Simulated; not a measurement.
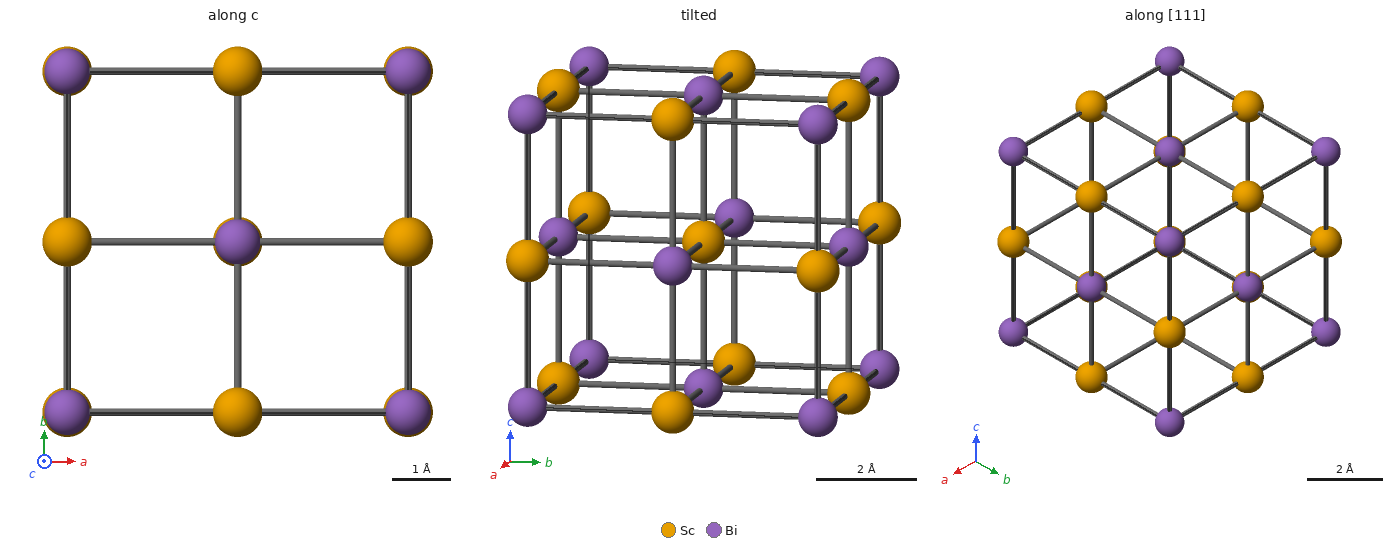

Ball-and-stick drawing of the structure, looking along the c axis, slightly off an axis and along [111]. The wireframe shows the conventional unit cell.

> Determine the stoichiometry.

ScBi. The cell holds 4 Sc, 4 Bi, counting shared atoms by their share.

> Which textbook structure type do you recognise?

Rock salt (NaCl type).

> Does the bonding give isolated units, chains, sheets or a framework?

The bonds build a three-dimensional framework.

Origin of the cell: a structure listed in the Materials Project. The cell was then strained or its atoms displaced on purpose. It was run through an electronic-structure code as a DFT input.

The run behind this (2 atoms in its input) took 19 s of wall time on one thread (processor not recorded). The program was a development build.
